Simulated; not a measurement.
# Run report: Mo5S8, single-point calculation

System: Mo5S8 (slab, 13 atoms in the cell).
Method: DFT PBEsol, scalar-relativistic, plane waves, PAW, no spin polarisation.

The structure derives from an entry of the Crystallography Open Database. It belongs to a series of runs on one base structure; here: (0 1 2) slab cut from the bulk. Figures and captions count atoms from 1; the log counts them from 0 in places.

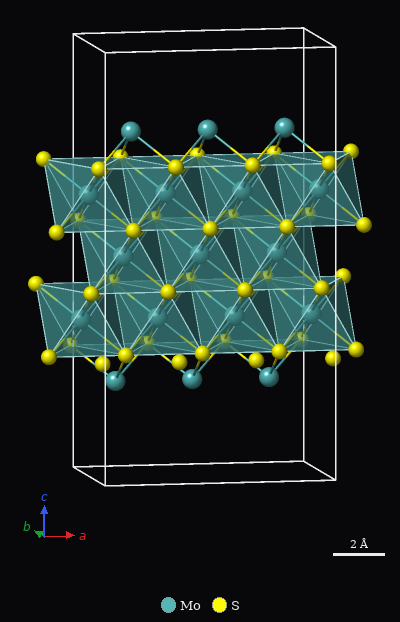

Fig. 1: The input geometry (polyhedral view of the 3 × 1 repeat of the cell, with the vacuum cut short, seen slightly off an axis; polyhedra are completed across the faces of the cell). An atom can appear more than once, as a periodic image.

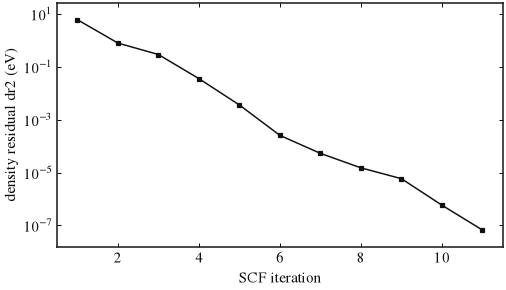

Fig. 2: Convergence of the self-consistent field: density residual dr2 against the SCF iteration. The residual falls at every step.

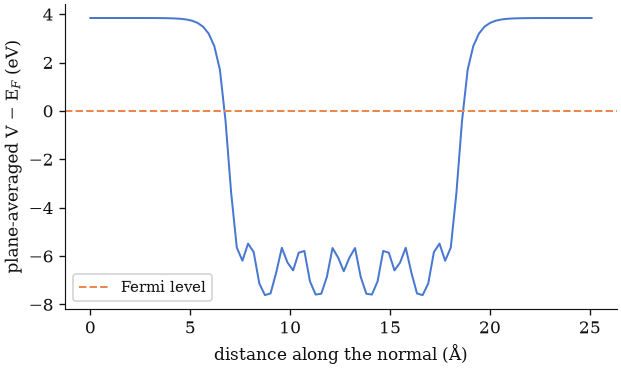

Fig. 3: Plane average of the electrostatic potential energy of an electron across the cell, from the Fermi level. The vacuum level lies 3.84 eV above the Fermi level.

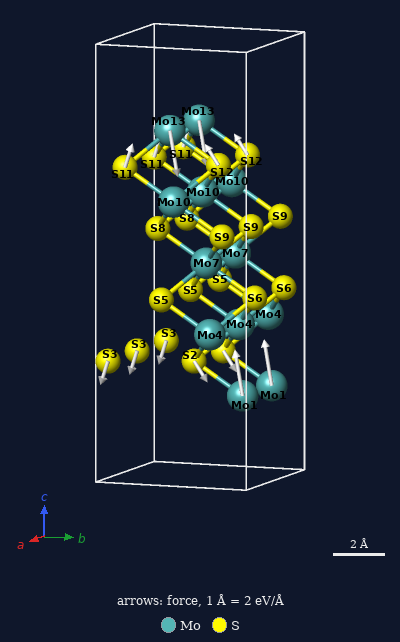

Fig. 4: Forces on the atoms as white arrows (ball-and-stick view of the 2 × 1 repeat of the cell, with the vacuum cut short, seen slightly off an axis; atoms are numbered from 1 in the order of the input); the smallest are left out. The largest act on Mo1, Mo13 (3.72 eV/Å); S3, S11 (2.05 eV/Å); S2, S12 (2.00 eV/Å). The geometry is not a stationary point of this energy.

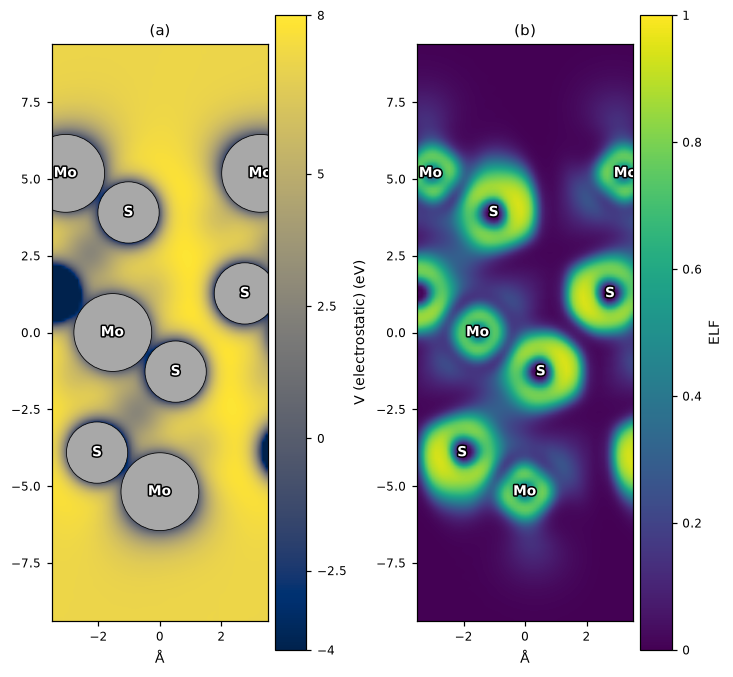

Fig. 5: (a) electrostatic potential (local pseudopotential plus Hartree) felt by an electron; (b) electron localisation function on the (100) plane of the calculation cell, a cut from vacuum to vacuum. Grey discs, where drawn, cover atomic cores. The section cuts through Mo and S sites. Mo–S (2.41 Å): the ELF is about 0.45 at the midpoint. The strong features right at Mo lie inside the PAW spheres (semicore, d or f shells) and say nothing about bonding. The plotted fields are those of the smooth pseudo-waves, so they aren't physical inside the PAW spheres.

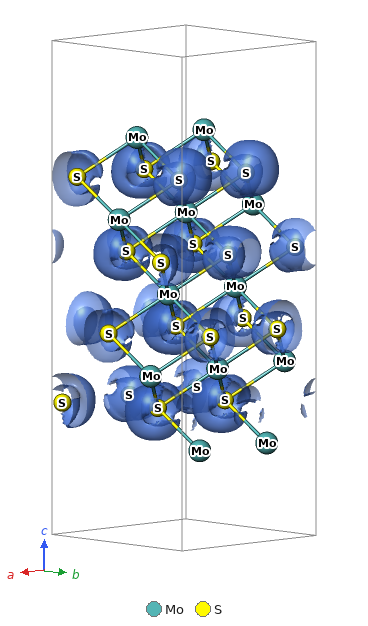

Fig. 6: Isosurface of the ELF at 0.8 (blue), seen at an oblique angle. Only the valence region is drawn (cores and ρ < 0.01 e/Å³ removed). Sticks mark near contacts. Values along some short contacts: Mo–S (2.41 Å): the ELF is about 0.40 at the midpoint.

The input that produced these results follows, with the program's output.

Input file:
```yaml
crystal:
  lattice:
    - [3.1204069007, 0.0, 0.0]
    - [0.0, 6.3470739332, 0.0]
    - [0.0, 0.0, 25.3648263934]
  atoms:
    - { symbol: Mo, position: [0.5, 0.8791503633, 0.2956850516] }
    - { symbol: S, position: [0.5, 0.5567085928, 0.3458736599] }
    - { symbol: S, position: [0.0, 0.080742497, 0.3476539175] }
    - { symbol: Mo, position: [0.0, 0.7583007265, 0.3978425258] }
    - { symbol: S, position: [0.0, 0.4358589561, 0.4480311341] }
    - { symbol: S, position: [0.5, 0.9598928602, 0.4498113917] }
    - { symbol: Mo, position: [0.5, 0.6374510898, 0.5] }
    - { symbol: S, position: [0.5, 0.3150093193, 0.5501886083] }
    - { symbol: S, position: [0.0, 0.8390432235, 0.5519688659] }
    - { symbol: Mo, position: [0.0, 0.516601453, 0.6021574742] }
    - { symbol: S, position: [0.0, 0.1941596826, 0.6523460825] }
    - { symbol: S, position: [0.5, 0.7181935867, 0.6541263401] }
    - { symbol: Mo, position: [0.5, 0.3957518163, 0.7043149484] }
basis:
  ecutwfc: 420
kpoints:
  mp_grid: { grid: [11, 6, 1] }
hamiltonian:
  xc: pbesol
scf:
  occupations: { method: gaussian, width: 0.1 }
output:
  forces: true
  stress: true
  eigenvalues: true
  write_density: true
  write_potential: true
  elf: true
  volumetric_format: npy
efield:
  axis: 3
  dipole_correction: true
  ramp_width: 0.04
```

Launch command:
```bash
dft run input.yaml --threads 2 --pin off --max-ram 5120MiB --backend cpu --events-out ev --progress --plain --runs-dir out
```

The program's output:
```
Engine: dft, x86_64-unknown-linux-gnu
Pseudopotentials: kind: paw
Pseudopotential: Mo, paw, valence charge 14, recommended cutoff 420 eV (normal), Mo.paw
Pseudopotential: S, paw, valence charge 6, recommended cutoff 420 eV (normal), S.paw
Functional definition: PBEsol
  exchange = pbesol_x
  correlation = pbesol_c
Crystal: 13 atoms, lattice volume = 502.362 Å³
Basis set: ecut = 420 eV, 9771 PW (Γ), exchange–correlation on 48×90×360 points (8 copies of the dense FFT grid, shifted against one another)
Bands: 72, of which v1, the nominal top of the filled ones, is band 59 counted from 1 (58 counted from 0)
Symmetry: 2 space group operations
k-points: 24 of 66 (time reversal used)
Non-local potential: Mo, projectors of the file, l = 0: 3, l = 1: 2, l = 2: 2, l = 3: 1
Non-local potential: S, projectors of the file, l = 0: 2, l = 1: 2, l = 2: 2
PAW form: soft (Blöchl's): semilocal exchange-correlation on the pseudo side does not see the compensation charge
PAW frozen core: Mo, regenerated for the run's functional, and the local potential with it (the file was generated under x = pbe(κ = 0.804, μ = 0.2195149727645171), c = pbe(β = 0.06672455060314922))
PAW frozen core: S, regenerated for the run's functional, and the local potential with it (the file was generated under x = pbe(κ = 0.804, μ = 0.2195149727645171), c = pbe(β = 0.06672455060314922))
PAW one-centre angular grid: Mo, 590 points (default); XC on 64 Gauss nodes
PAW one-centre angular grid: S, 110 points (default); XC on 64 Gauss nodes
Initial density: superposition of atomic densities (neutral atoms: chi_scale 0, normalization atom), corrected by the library's trained network
Initial wavefunctions: pseudopotential atomic-orbital guess
Functional: x = pbesol(κ = 0.804, μ = 0.12345679012345678), c = pbesol(β = 0.046)
SCF iter   1: F=—  HF=-31569.611664 eV  |F-HF|=—  |Δ(HF+E_count)|=         —  Δρ=9.95e-3  dr2=6.06e0  ethr=1.77e-3  p=0.000 e·Å  D=1.09e-11 V/Å  ΔV_dip=-0.00 eV  dr2_dipole=1.54e-7  V_vac-E_F(+/−)=3.49/3.49 eV  ⟨swp⟩=7.9  Hψ=7881  notcnv=0
efield: sawtooth ramp at fractional position 0.9800 (placed from the atoms, in the widest stretch of the axis that holds none; the zero of the levels goes with the place), width 0.0400; the density the first Hamiltonian is built on has a dipole p = 0.000 e·Å; the dipole correction subtracts the counter field D = 1.09e-11 V/Å, which shifts the + side's vacuum level by -0.00 eV against the − side's; the planar-averaged density in the ramp window peaks in size at 1.0e-5 e/Å³
preconditioner: auto → LDOS  [metal: Δε(μ)=0.005 eV  Ē_g=6.622 eV  σ=0.100 eV  W_gap=0.03  n_scr=70 (ndim 8)  ℏωp=14.6 eV  f_vac=0.492  D(μ)=10.14/eV (n_scr^D=40)  β→1.0]
SCF iter   2: F=—  HF=-31569.481105 eV  |F-HF|=—  |Δ(HF+E_count)|=   1.31e-1  Δρ=6.46e-3  dr2=7.93e-1  ethr=1.77e-3  p=0.000 e·Å  D=9.99e-7 V/Å  ΔV_dip=-0.00 eV  dr2_dipole=9.21e-7  V_vac-E_F(+/−)=3.61/3.61 eV  ⟨swp⟩=2.0  Hψ=2163  notcnv=0  defer=95
SCF iter   3: F=—  HF=-31569.428499 eV  |F-HF|=—  |Δ(HF+E_count)|=   5.26e-2  Δρ=3.08e-3  dr2=2.92e-1  ethr=6.72e-4  p=0.000 e·Å  D=6.72e-6 V/Å  ΔV_dip=-0.00 eV  dr2_dipole=1.51e-6  V_vac-E_F(+/−)=3.71/3.71 eV  ⟨swp⟩=2.0  Hψ=2237  notcnv=0  defer=110
SCF iter   4: F=—  HF=-31569.421624 eV  |F-HF|=—  |Δ(HF+E_count)|=   6.88e-3  Δρ=1.05e-3  dr2=3.58e-2  ethr=2.48e-4  p=-0.000 e·Å  D=-3.40e-6 V/Å  ΔV_dip=0.00 eV  dr2_dipole=2.80e-7  V_vac-E_F(+/−)=3.73/3.73 eV  ⟨swp⟩=1.6  Hψ=1719  notcnv=0  defer=107
SCF iter   5: F=—  HF=-31569.419860 eV  |F-HF|=—  |Δ(HF+E_count)|=   1.76e-3  Δρ=2.73e-4  dr2=3.60e-3  ethr=3.04e-5  p=0.000 e·Å  D=1.48e-6 V/Å  ΔV_dip=-0.00 eV  dr2_dipole=3.41e-7  V_vac-E_F(+/−)=3.77/3.77 eV  ⟨swp⟩=1.5  Hψ=1838  notcnv=0  defer=107
SCF iter   6: F=—  HF=-31569.419948 eV  |F-HF|=—  |Δ(HF+E_count)|=   8.86e-5  Δρ=1.19e-4  dr2=2.55e-4  ethr=3.05e-6  p=-0.000 e·Å  D=-9.43e-7 V/Å  ΔV_dip=0.00 eV  dr2_dipole=3.59e-7  V_vac-E_F(+/−)=3.80/3.80 eV  ⟨swp⟩=1.9  Hψ=1897  notcnv=0  defer=107
SCF iter   7: F=—  HF=-31569.420047 eV  |F-HF|=—  |Δ(HF+E_count)|=   9.89e-5  Δρ=6.01e-5  dr2=5.33e-5  ethr=2.16e-7  p=0.000 e·Å  D=2.19e-6 V/Å  ΔV_dip=-0.00 eV  dr2_dipole=9.77e-7  V_vac-E_F(+/−)=3.82/3.82 eV  ⟨swp⟩=2.1  Hψ=2343  notcnv=0  defer=107
SCF iter   8: F=—  HF=-31569.420054 eV  |F-HF|=—  |Δ(HF+E_count)|=   6.38e-6  Δρ=3.02e-5  dr2=1.51e-5  ethr=4.52e-8  p=-0.000 e·Å  D=-4.66e-6 V/Å  ΔV_dip=0.00 eV  dr2_dipole=2.21e-6  V_vac-E_F(+/−)=3.84/3.84 eV  ⟨swp⟩=2.3  Hψ=2396  notcnv=0  defer=88
SCF iter   9: F=—  HF=-31569.420060 eV  |F-HF|=—  |Δ(HF+E_count)|=   6.26e-6  Δρ=1.63e-5  dr2=5.87e-6  ethr=1.28e-8  p=0.000 e·Å  D=4.01e-6 V/Å  ΔV_dip=-0.00 eV  dr2_dipole=1.90e-6  V_vac-E_F(+/−)=3.84/3.84 eV  ⟨swp⟩=2.0  Hψ=2316  notcnv=0  defer=88
SCF iter  10: F=—  HF=-31569.420061 eV  |F-HF|=—  |Δ(HF+E_count)|=   8.64e-7  Δρ=6.15e-6  dr2=5.84e-7  ethr=4.98e-9  p=-0.000 e·Å  D=-1.28e-6 V/Å  ΔV_dip=0.00 eV  dr2_dipole=1.39e-7  V_vac-E_F(+/−)=3.84/3.84 eV  ⟨swp⟩=2.0  Hψ=1877  notcnv=0  defer=88
SCF iter  11: F=-31569.420061 eV  HF=-31569.420061 eV  |F-HF|=1.21e-8  |Δ(HF+E_count)|=   3.98e-7  Δρ=2.81e-6  dr2=6.71e-8  ethr=8.47e-11  p=0.000 e·Å  D=1.52e-8 V/Å  ΔV_dip=-0.00 eV  dr2_dipole=2.28e-9  V_vac-E_F(+/−)=3.84/3.84 eV  ⟨swp⟩=18.4  Hψ=14388  notcnv=0
SCF 1 converged in 11 iterations: F = -31569.420061 eV  dr2 = 6.71e-8
  greatest PAW one-centre occupation: 0.999 electrons in one spin orbital (limit 2), on the Mo atom at site 12 (counted from 0), in its partial waves of l = 0
WARN: The output density's exchange-correlation potential varies sharply where the density is thin. Do not read a vacuum level from v_tot or v_xc, or from such a field of the output density. On a cell that repeats whose density bears no net charge and no dipole along the vacuum's axis use v_es (v_loc + v_h of the components); under efield.dipole_correction with no amplitude use v_es + v_field, which holds any external_charges[].barrier, or the levels of the report's work_function block, which leave it out; under a non-zero efield.amplitude the vacuum is tilted and has no level; on a cell that repeats and bears such a dipole with no correction it is tilted too, and efield.dipole_correction with no amplitude gives each side of its ramp a level where efield: is served; in a cell that repeats whose density bears a net charge (total_charge, or a fill off its count) it is curved and has none; of a slab under crystal.periodic whose density bears no net charge use v_es, which has a level on each side, short of where the two are joined; of another it falls or rises all the way out and has none; of a slab beside external_charges read slab_vacuum_level instead, which it has where they leave it neutral. The grid or the basis barely resolves most such structure, and the values can differ between equally converged runs; as a rule a tighter scf.convergence.dr2_threshold does not remove it. Where the density itself ripples (under the LDA too) a higher basis.ecutwfc lessens it. The files hold the spikes' plane waves up to the density's cutoff. Files: v_tot_of_output_density and the like, and their columns of v_z.tsv (output.write_potential); v_xc_of_output_density and the like, and their columns of v_comp_z.tsv (output.write_potential_components). Measured: with its Gaussian average of σ = 0.25 Å subtracted twice, the exchange-correlation potential is over 0.1 eV at 2548 of the grid points where the equally averaged density (valence and model cores) is under 1e-3 e/Å³, and 0.629 eV at the most among them, at an averaged density of 1.3e-7 e/Å³. The input density's (outcome.potential() and, of a run that writes arrays, v_tot and v_xc) is over 0.1 eV, so measured, at 36 points of its own thin density, 0.180 eV at the most. See output.write_potential in the manual, Limitations
SCF converged after 11 iterations
Free energy (F): -31569.420061 eV
Harris-Foulkes:  -31569.420061 eV  (|F-HF|=1.21e-8)
Internal energy: -31569.368823 eV  (E = F + TS)
E sigma→0 (E₀):  -31569.394442 eV
Entropy (-TS):   -0.051238 eV (-3.941 meV/atom)
Fermi energy:    3.308030 eV
Dipole field:    D = 0.000041 V/Å  (p = 0.000113 e·Å, saw-weighted, corrected)
Work function:   Φ+ = 3.8413 eV   Φ− = 3.8423 eV
Levels:          The Fermi level and band energies are counted from a zero that moves with the ramp; work functions are not
--- Per-component energies (eV) ---
  E_band       = -1709.155681
  E_kinetic    = 3054.394033
  E_local      = -86527.195463  (includes V_loc(G=0)·N_el)
  E_nonlocal   = 956.891882
  E_hartree    = 41702.919965
  E_xc         = -1674.771570
  E_vxc        = -1833.095223  (∫ρ·V_xc dr)
  E_paw        = -20392.863364  (= ΣΔE_a)
  E_vpaw       = -766.008465  (= ΣTr[D̂ρ^β])
  E_aug_tail   = 0.000199  (compensation charges beyond the density's cutoff)
  E_efield     = 0.000000  (sawtooth field / dipole correction)
  E_vefield    = 0.000000  (∫n·V_field dr)
  E_ewald      = 31309.713402
  E_core_change = 1.542091  (= ΣΔE_core)
  E_smearing   = -0.051238  (= −TS)
  E_closure    = 0.000000  (closes the sum)
  Σ components = -31569.420061   (vs F -31569.420061, Δ=0.00e0)
--- Forces (eV/Å), atoms counted from 1 ---
  atom   1  Mo     0.00000000    -0.65214863     3.66207011
  atom   2  S      0.00000000     1.13395828    -1.64622527
  atom   3  S      0.00000000    -0.64329101    -1.94331471
  atom   4  Mo     0.00000000     0.13571182     0.03337419
  atom   5  S      0.00000000     0.20128708    -0.07186466
  atom   6  S      0.00000000    -0.11249104    -0.15399065
  atom   7  Mo     0.00000000    -0.00000341     0.00000692
  atom   8  S      0.00000000     0.11249679     0.15399185
  atom   9  S      0.00000000    -0.20128814     0.07186494
  atom  10  Mo     0.00000000    -0.13571155    -0.03338570
  atom  11  S      0.00000000     0.64329530     1.94330905
  atom  12  S      0.00000000    -1.13397206     1.64622576
  atom  13  Mo     0.00000000     0.65216124    -3.66208576
  max |Σ_I F_I| component: 2.39e-5 eV/Å
--- Stress (GPa, compression-positive) ---
       -2.543453       0.000000       0.000000
        0.000000      -2.058213       0.611649
        0.000000       0.611649      -3.080143
  P = ⅓ Tr σ = -2.5606 GPa (-25.606 kbar)
--- Band table (eV; the first three rows and the last of 24) ---
  k-point 0: bands = ["-58.2071", "-58.0869", "-58.0843", "-57.7747", "-57.7747", "-32.5327", "-32.3425", "-32.3156", "-32.2600", "-32.2295", "-32.1907", "-32.1793", "-32.1424", "-32.1307", "-32.0332", "-32.0259", "-31.8974", "-31.8953", "-31.6037", "-31.6037", "-11.6473", "-11.1141", "-10.3413", "-10.1644", "-10.0786", "-9.9760", "-9.8828", "-9.5384", "-3.5652", "-3.4656", "-2.8457", "-2.3052", "-2.0320", "-2.0019", "-1.6789", "-1.3520", "-1.0406", "-0.4502", "-0.4147", "-0.4032", "-0.2750", "-0.2350", "-0.1894", "0.3453", "0.7400", "0.7933", "0.8994", "1.1207", "1.3988", "1.5607", "1.7537", "1.7740", "1.8086", "1.9230", "2.2530", "2.3402", "2.5120", "2.6243", "2.9585", "3.0784", "3.1026", "3.7683", "3.8353", "3.9020", "4.0578", "4.3202", "4.5054", "4.5671", "4.7676", "5.2186", "5.4423", "5.8995"]
  k-point 1: bands = ["-58.2071", "-58.0869", "-58.0843", "-57.7747", "-57.7747", "-32.5327", "-32.3425", "-32.3156", "-32.2600", "-32.2295", "-32.1907", "-32.1794", "-32.1424", "-32.1307", "-32.0332", "-32.0259", "-31.8974", "-31.8953", "-31.6037", "-31.6037", "-11.5856", "-11.0631", "-10.3341", "-10.2964", "-10.1729", "-9.9965", "-9.8719", "-9.4651", "-3.4285", "-3.3775", "-2.7267", "-2.3962", "-2.1416", "-1.9160", "-1.7564", "-1.3028", "-1.0608", "-0.4633", "-0.4373", "-0.3994", "-0.2810", "-0.2291", "-0.1879", "0.2813", "0.6783", "0.7375", "0.7992", "1.0678", "1.1478", "1.4813", "1.6929", "1.7677", "1.8341", "1.9910", "2.4184", "2.4930", "2.5862", "2.6382", "2.9588", "3.1548", "3.1887", "3.6869", "3.7055", "4.0406", "4.0584", "4.3397", "4.5805", "4.5866", "4.7677", "5.2443", "5.4862", "5.9225"]
  k-point 2: bands = ["-58.2071", "-58.0869", "-58.0843", "-57.7747", "-57.7747", "-32.5327", "-32.3425", "-32.3157", "-32.2600", "-32.2295", "-32.1907", "-32.1794", "-32.1424", "-32.1307", "-32.0332", "-32.0259", "-31.8974", "-31.8953", "-31.6037", "-31.6037", "-11.4218", "-10.9327", "-10.5731", "-10.3739", "-10.2685", "-10.0933", "-9.8512", "-9.3524", "-3.3263", "-2.9363", "-2.5879", "-2.4862", "-2.1319", "-1.9668", "-1.7861", "-1.2857", "-1.1282", "-0.7108", "-0.4777", "-0.4662", "-0.2984", "-0.2152", "-0.1907", "0.1422", "0.4857", "0.6578", "0.7341", "0.8091", "1.2138", "1.4755", "1.5548", "1.7761", "1.9040", "1.9526", "2.4564", "2.6105", "2.6382", "2.9454", "2.9601", "3.3033", "3.3843", "3.5400", "3.5816", "4.0153", "4.2087", "4.3676", "4.6076", "4.7432", "4.7680", "5.3530", "5.6025", "5.9683"]
  k-point 23: bands = ["-58.1807", "-58.0623", "-58.0622", "-57.7530", "-57.7530", "-32.5898", "-32.5313", "-32.4616", "-32.3180", "-32.2684", "-32.2601", "-32.2448", "-32.1450", "-32.1445", "-32.0256", "-32.0250", "-31.8713", "-31.8710", "-31.8691", "-31.8689", "-9.8910", "-9.8560", "-9.7372", "-9.5731", "-9.4996", "-9.4058", "-9.2677", "-9.2371", "-3.5696", "-3.5593", "-2.8808", "-2.8618", "-2.3639", "-2.3281", "-2.1532", "-2.1114", "-1.2715", "-1.1408", "-0.9999", "-0.9930", "-0.8998", "-0.6677", "-0.6489", "-0.5791", "-0.4290", "-0.2483", "-0.0217", "0.3246", "0.3784", "0.5738", "0.6345", "0.7549", "1.2449", "1.2829", "2.3551", "2.5638", "3.0916", "3.1852", "3.4794", "3.6241", "3.9983", "4.4719", "4.5606", "4.6114", "4.6987", "4.8822", "5.0955", "5.1384", "5.2355", "5.3481", "5.3689", "6.5418"]
```

Results in brief:

```tsv
quantity	value
outcome	converged
electrons treated	118
free energy	−31569.4201 eV
work function, top face	3.84 eV
work function, bottom face	3.84 eV
Fermi energy	3.308 eV
gap on the k-point mesh	none (metallic)
work function (upper face)	3.84 eV
largest force (length of the vector)	3.720 eV/Å
hardware	2 threads of AMD EPYC (Zen 3), 32 GiB of memory available, shared host
wall time	59 s (CPU time 1.9 min)
peak memory	1.1 GiB
```

Remarks:

Warnings of the run: the exchange-correlation potential is rough where the density is thin.
